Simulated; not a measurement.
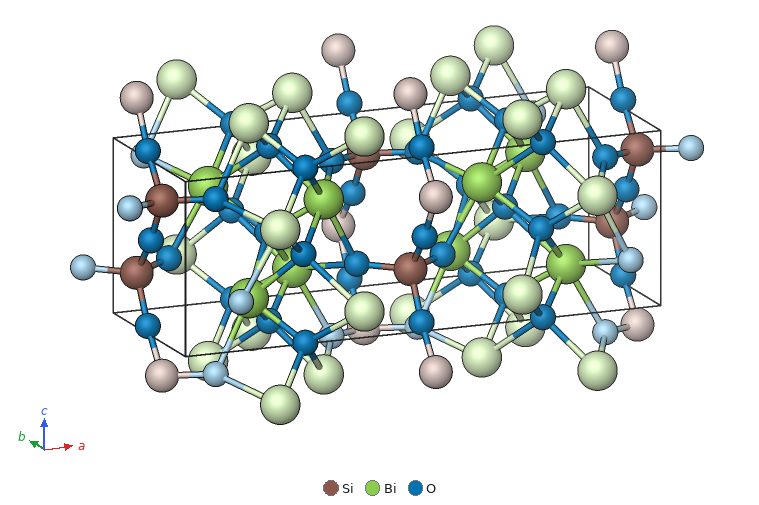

We look at a ball-and-stick model of the crystal slightly off an axis. The frame is the conventional unit cell; atoms at its boundary are shown with their periodic copies. Bonded neighbours in the next cells are drawn too, in fainter colours.

SiBi₂O₅, space group Cmc2_1 (No. 36), a = 15.450 Å, b = 5.569 Å, c = 5.422 Å, α = 90.00°, β = 90.00°, γ = 90.00°. The starting point was a structure listed in the Materials Project. Earlier steps of the study may have refined or changed the cell and positions. It was run through an electronic-structure code as a DFT input.

This one geometry was computed with an electronic-structure code (DFT, plane waves, PAW) at three levels of theory: PBE, r2SCAN and LDA.

Question: Which level gives the highest pressure at this volume, and what does that say about its equilibrium volume?

Answer: Highest: PBE (0.0 GPa), which points to the largest equilibrium volume. Lowest, with the smallest volume: LDA (-8.2 GPa). Levels within 0.5 GPa of each other can't be told apart.

Question: How does the band gap change with the level of theory?

Answer: LDA: a gap of 2.62 eV, direct; PBE: a gap of 2.75 eV, direct; r2SCAN: a gap of 3.19 eV, direct.

Question: Collect the results in a table.

Answer:
| level | cutoff (eV) | k-mesh of the run's cell | gap (eV) | pressure (GPa) |
| --- | --- | --- | --- | --- |
| PBE | 420 | 6×6×4 | 2.75 | 0.0 |
| r2SCAN | 500 | 6×6×4 | 3.19 | -4.8 |
| LDA | 420 | 6×6×4 | 2.62 | -8.2 |

Gaps are taken on the k-mesh, the band path or extra points of each run.

Wall-clock times with 16 atoms in the input: PBE single point, 3.8 min; LDA single point, 3.9 min; r2SCAN single point, 5.5 min. They ran on 4 threads of Arm Neoverse V1. Launch command: `dft run input.yaml --threads 4 --pin off --max-ram 10240MiB --backend cpu --events-out ev --progress --plain --runs-dir out`. This isn't a like-for-like benchmark. The hosts were shared, so the times are rough. The program was a development build.
